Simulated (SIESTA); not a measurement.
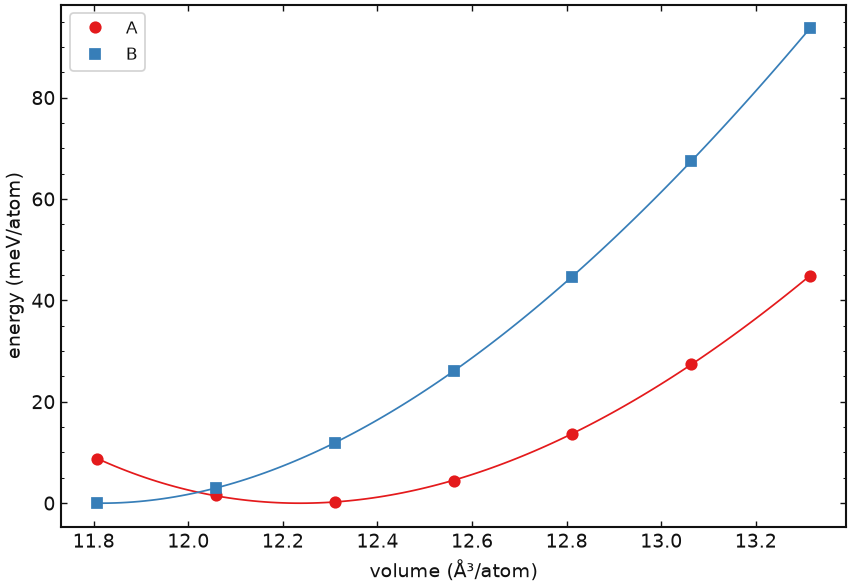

The figure compares two calculations of the energy against volume, each curve from its own zero. The first is for Cu₃Pd, space group Pm-3m (No. 221).

The cell holds 4 atoms.

How it was computed, with SIESTA 5.4.2: DFT in numerical atomic orbitals with pseudopotentials, no spin polarisation; energies at scaled volumes of the given cell, shape and fractions fixed, counted from the fit's minimum, third-order Birch-Murnaghan fit. Level: LDA.

- k mesh: 7×7×7
- occupations: Fermi–Dirac
- smearing width: 0.05 eV
- potentials: PseudoDojo 0.4 standard, converted to PSML, two zetas on semicore shells
- program settings: basis DZP, mesh cutoff 800 Ry

In the second, the level changes from LDA to PBEsol.

Q: Which of A and B is the second calculation, and what did the change do?

A: A. The equilibrium volume rises from 11.82 to 12.24 Å³/atom (+3.6 %) and the bulk modulus falls from 201 to 176 GPa (−12 %).

For LDA, limits of the calculation: the fit and the printed pressures may not fully agree, or the minimum may lie near the end of the range; mulliken charges of long orbitals; short basis over semicore shells.

For PBEsol, limits of the calculation: mulliken charges of long orbitals; short basis over semicore shells.

V0 and the bulk modulus come from third-order Birch–Murnaghan fits.

Wall time of the runs with 4 atoms in the input: LDA single point (7 runs), 93 s to 1.9 min each; PBEsol single point (7 runs), 99 s to 2 min each; LDA equation of state, 12 min; PBEsol equation of state, 13 min. They ran on one thread of Arm Neoverse V1. The times give a sense of scale, and aren't a controlled comparison. The hosts were shared with other jobs.
